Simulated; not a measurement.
System: substitution (removed Ga, added Ni) in GaP.

The given structure:
```
CELL_PARAMETERS angstrom
3.88110 0.00000 0.00000
-1.94050 3.36110 0.00000
0.00000 0.00000 6.39380
ATOMIC_POSITIONS crystal
Ga 0.66667 0.33333 0.50000
Ga 0.33333 0.66667 0.00000
P 0.66667 0.33333 0.87400
P 0.33333 0.66667 0.37400
```

Computed with an electronic-structure code: charge states of a point defect in a periodic supercell, each relaxed, energies over the elements' standard states with the Fermi level at the host's valence band top, point-charge and potential alignment terms added, no band filling term, levels over that top; plane waves with PAW datasets; energies extrapolated to zero smearing. Level: PBE, allowed.

- host atoms in supercell: 16
- wave cutoff: 420 eV
- k mesh: 2×2×2
- occupations: Gaussian
- smearing width: 0.01 eV
- k shift: (0, 0, 0) (mesh steps)
- start displacement: 0 Å
- defect kind: substitution
- removed element: Ga
- added element: Ni
- defect place: (0.6667, 0.3333, 0.5) (fraction of the host cell vector)
- host gap: 1.287 eV
- static dielectric xx yy zz: (12.18, 12.18, 12.96)

Predict the formation energy of each charge state against the Fermi level.

The stable charge changes at 0.44 eV (0/−1) above the valence band top. Of the charges run, the lowest is 0 at the valence band top, −1 at mid-gap and −1 at the conduction band bottom, 1.29 eV higher. With the Fermi level at mid-gap the formation energy is 0.9 eV against the elements' standard states.

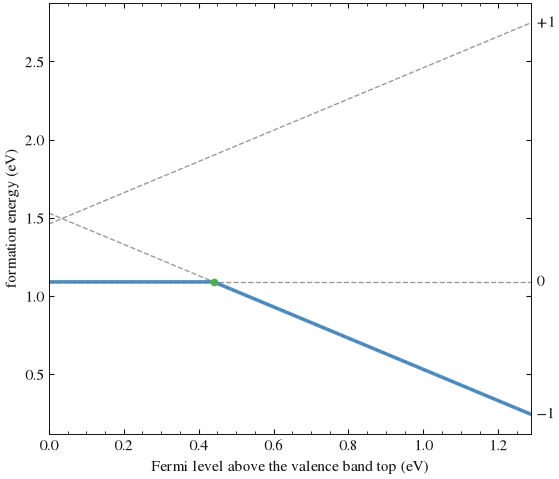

The thick line follows the lowest charge state; the axis spans the host's computed gap.

Keep in mind: a crossing between the sampled k points may be missed; bands overlap; charged cell in a neutralising background; coarse k mesh; fractional moment from partly filled bands; narrow smearing for a metal; potential alignment in doubt; small supercell; starting moments lost; symmetry that the supercell leaves at the site kept.

Wall-clock times with 16 atoms in the input: PBE single point, 2.5 s; PBE relaxation (3 runs), 26 to 47 s each. They ran on 4 threads of Arm Neoverse V1. Launch command: `dft run input.yaml --threads 4 --pin off --max-ram 10240MiB --backend cpu --events-out ev --progress --plain --runs-dir out`. The times give a sense of scale, and aren't a controlled comparison. The machines were shared with other jobs. The program was a development build.
